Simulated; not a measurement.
Input structure:

```
Hg Pd
1.0
     3.10045    0.00000    0.00000
     0.00000    3.10045    0.00000
     0.00000    0.00000    3.85563
Hg Pd
1 1
Direct
  0.00000 0.00000 0.00000
  0.50000 0.50000 0.50000
```

**Work out the structure from the coordinates.**

Formula: HgPd. Its lattice is primitive tetragonal, its space group P4/mmm (No. 123). Among the common structure types it is CuAu (L1₀) type. Cell content 1 Hg, 1 Pd; Z = 1. Hg is linked to eight Pd and four Hg in a distorted cuboctahedral arrangement (2.92 Å to Pd, 3.10 Å to Hg). Pd is coordinated by eight Hg and four Pd in a distorted cuboctahedral arrangement (2.92 Å to Hg, 3.10 Å to Pd). The bonds build a three-dimensional framework.

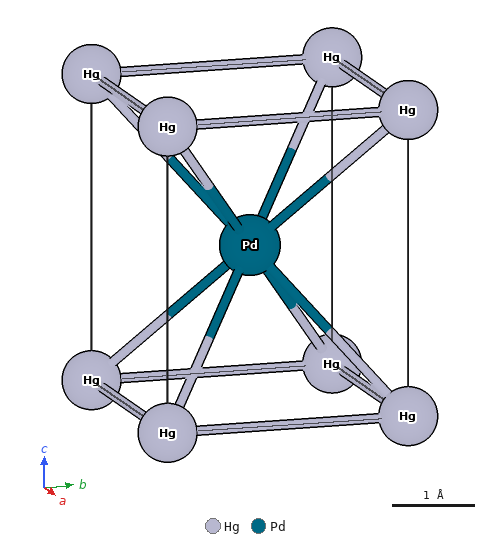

The image is a ball-and-stick drawing of a crystal, viewed slightly off an axis. Lines trace the edges of the conventional unit cell.

The model was built from a structure based on an entry of the Crystallography Open Database. The cell was then strained or its atoms displaced on purpose. It was relaxed at fixed volume with DFT PBE, scalar-relativistic, plane waves, PAW.

Time and hardware: the PBE fixed-volume relaxation behind this (2 atoms in its input) took 21 s of wall time on one thread of Arm Neoverse V2. Command: `dft run input.yaml --threads 1 --pin off --max-ram 2560MiB --backend cpu --events-out ev --progress --plain --runs-dir out`. The host was shared, and the program was a development build.
